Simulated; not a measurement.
A series of calculations on Al₂Cu

**1. Relaxation**

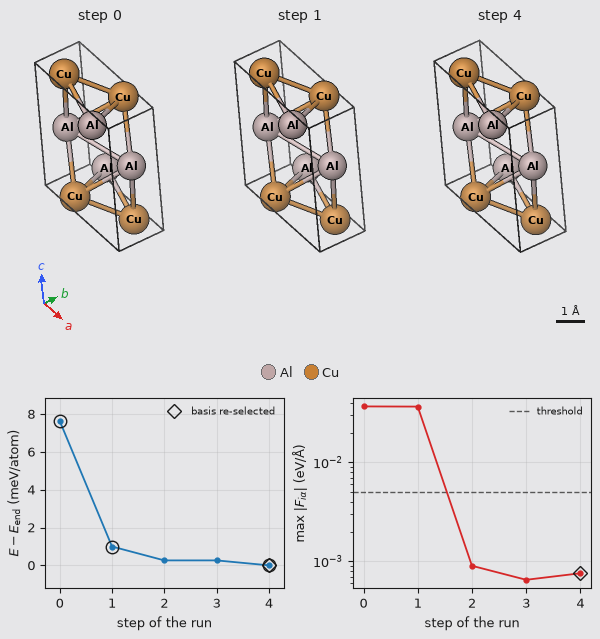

Frames of a relaxation of crystalline Al2Cu (set up in I4/mcm), marked on the history of the run. A ball-and-stick model of the cell of the calculation, seen slightly off an axis.

All numbers below come from an electronic-structure code, DFT PBE, scalar-relativistic, plane waves, PAW. Set-up: plane-wave cutoff 420 eV; k-point mesh 10 × 10 × 10; occupations gaussian; smearing width 0.1 eV; no spin polarisation; cell and atoms relaxed; force threshold 0.005 eV/Å; at most 80 steps.

Question: What happens along the run?

Answer: No atom moves by more than 0.005 Å relative to the cell. The volume changes by +3.9 %, with a = b = c 4.869 → 4.927 Å (+1.2 %), α 104.0° → 104.2°, β 104.0° → 104.2°, γ 121.1° → 120.6°. Some distances before and after: Cu–Cu 2.393 → 2.441 Å, Al–Al 2.851 → 2.899 Å, Al–Cu 2.555 → 2.585 Å, Al–Al 2.691 → 2.717 Å. The space group stays I4/mcm (No. 140). After 3 accepted moves (4 points after the start) the energy has fallen by 7.6 meV per atom. The largest force component goes from 0.037 to 0.00076 eV/Å. The pressure goes from 4.21 to 0.01 GPa. At 1 point the geometry stayed and the basis and grid were re-selected for the new cell (energy shift of 0.3 meV per atom at most each time). Energy changes below include the shifts from bases selected anew. From step 0 to 1: volume +2.8 %, energy −6.6 meV per atom. From step 1 to 4: volume +1.0 %, energy −1.0 meV per atom.

**2. Relaxation**

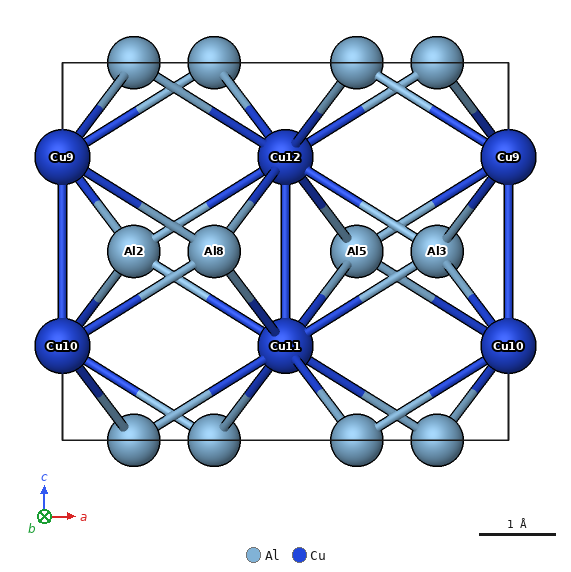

This is the input geometry for a relaxation of crystalline Al₂Cu (set up in I4/mcm). The picture is a ball-and-stick view of the cell of the calculation, seen along the b axis.

Case: biaxial strain in the a-b plane of -3.0 %; c and atoms relaxed.

Computed with an electronic-structure code, DFT PBE, scalar-relativistic, plane waves, PAW.

Input
```yaml
crystal:
  lattice:
    - [5.8709121099, 0.0, 0.0]
    - [0.0, 5.8709121099, 0.0]
    - [0.0, 0.0, 4.9707772984]
  atoms:
    - { symbol: Al, position: [0.1599190316, 0.3400809684, 0.0] }
    - { symbol: Al, position: [0.1599190316, 0.6599190316, 0.5] }
    - { symbol: Al, position: [0.8400809684, 0.3400809684, 0.5] }
    - { symbol: Al, position: [0.8400809684, 0.6599190316, 0.0] }
    - { symbol: Al, position: [0.6599190316, 0.8400809684, 0.5] }
    - { symbol: Al, position: [0.6599190316, 0.1599190316, 0.0] }
    - { symbol: Al, position: [0.3400809684, 0.8400809684, 0.0] }
    - { symbol: Al, position: [0.3400809684, 0.1599190316, 0.5] }
    - { symbol: Cu, position: [0.0, 0.0, 0.75] }
    - { symbol: Cu, position: [0.0, 0.0, 0.25] }
    - { symbol: Cu, position: [0.5, 0.5, 0.25] }
    - { symbol: Cu, position: [0.5, 0.5, 0.75] }
basis:
  ecutwfc: 420
kpoints:
  mp_grid: { grid: [6, 6, 8] }
hamiltonian:
  xc: pbe
scf:
  occupations: { method: gaussian, width: 0.1 }
output:
  forces: true
  stress: true
  eigenvalues: true
relax:
  adjacent_minimum: "off"
  f_tol: 0.008
  max_steps: 40
  cell: { stress_tol: 0.015, fix: [a, b, gamma] }
```

Run as
```bash
dft run input.yaml --threads 1 --pin off --max-ram 2560MiB --backend cpu --events-out ev --progress --plain --runs-dir out
```

Predict the outcome.

Answer. The largest moves relative to the cell, 0.014 Å, are those of 8 atoms (Al1, Al2, Al3, Al4 and others). Al4 goes along [−1 1 0]. Cu stays in place. The volume changes by +1.4 %, with a = b unchanged at 5.871 Å, c 4.971 → 5.040 Å (+1.4 %). Among the contacts that change: Cu11–Cu12 2.485 → 2.520 Å, Al1–Al4 2.656 → 2.684 Å, Al1–Cu10 2.532 → 2.537 Å. The space group stays I4/mcm (No. 140). After 4 accepted moves (5 points after the start) the energy has fallen by 13.3 meV per cell of the calculation. Largest force component: 0.036 eV/Å at the start, 0.00011 eV/Å at the end. Pressure: 5.07 GPa at the start and 3.62 GPa at the end. The SCF was repeated once at an unchanged geometry on a basis and grid sized afresh for the cell, which shifted the energy by 1.0 meV per cell of the calculation at most. Cost: 3.4 min on 1 thread of Arm Neoverse V2, with other jobs on the host, peak memory 0.65 GiB.

History of the run:

| step | E − E(0), meV/atom | largest force component, eV/Å | pressure, GPa | volume, Å³/atom | note |
| --- | --- | --- | --- | --- | --- |
| 0 | 0.00 | 0.0364 | 5.07 | 14.278 |  |
| 1 | -0.64 | 0.0141 | 4.52 | 14.352 |  |
| 2 | -0.95 | 0.0060 | 3.32 | 14.517 |  |
| 3 | -1.02 | 0.0003 | 3.67 | 14.470 |  |
| 4 | -1.02 | 0.0000 | 3.62 | 14.476 |  |
| 5 | -1.10 | 0.0001 | 3.62 | 14.476 | same geometry, new basis |

The end point in the same view:

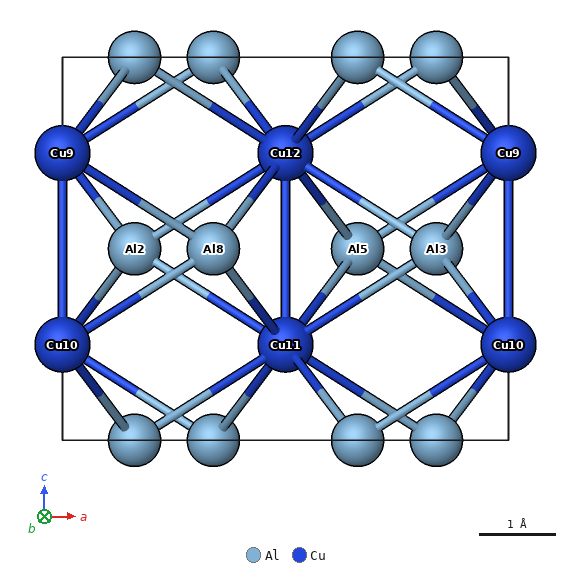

**3. A change**

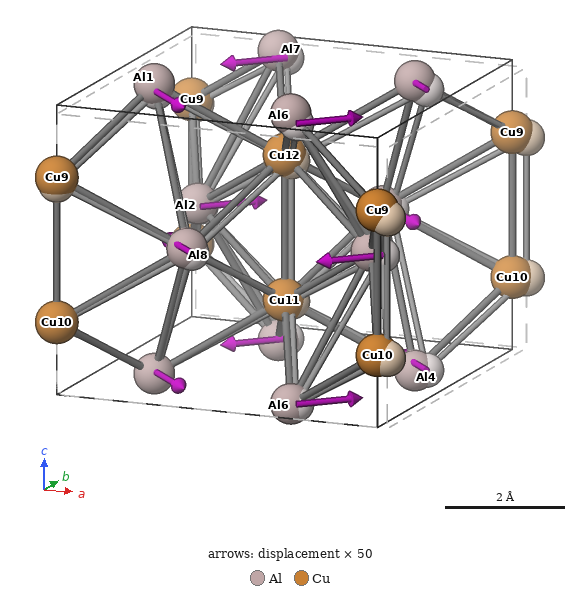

Solid Al$_{2}$Cu (set up in I4/mcm), drawn pale, and a changed version of it, drawn solid. The purple arrows show how the atoms are displaced (without the part that the change of the cell carries along), magnified 50 times. Style: ball-and-stick. Shown: the cell of the calculation, slightly off an axis.

The calculation used an electronic-structure code, DFT PBE, scalar-relativistic, plane waves, PAW. (plane-wave cutoff 420 eV; k-point mesh 6 × 6 × 8; occupations gaussian; smearing width 0.1 eV; no spin polarisation)

> What was done to the structure, and with what result?

Biaxial strain in the a–b plane, −3.0 %, is applied. The c axis and the atoms are relaxed. The energy rises by 18.5 meV per atom. Pressure: 0.1 GPa before, 3.6 GPa after. The principal stresses (compression positive) are 0.0 GPa along c and 5.4 GPa across it. The volume changes by −2.9 %, with a = b 6.052 → 5.871 Å (−3.0 %), c 4.883 → 5.040 Å (+3.2 %). The largest moves relative to the cell, 0.024 Å, are those of Al atoms. Cu stays in place. Near-neighbour distances before and after: Cu–Cu 2.441 → 2.520 Å, Al–Cu 2.585 → 2.537 Å, Al–Al 2.717 → 2.684 Å, Al–Al 2.899 → 2.916 Å. The space group stays I4/mcm (No. 140).
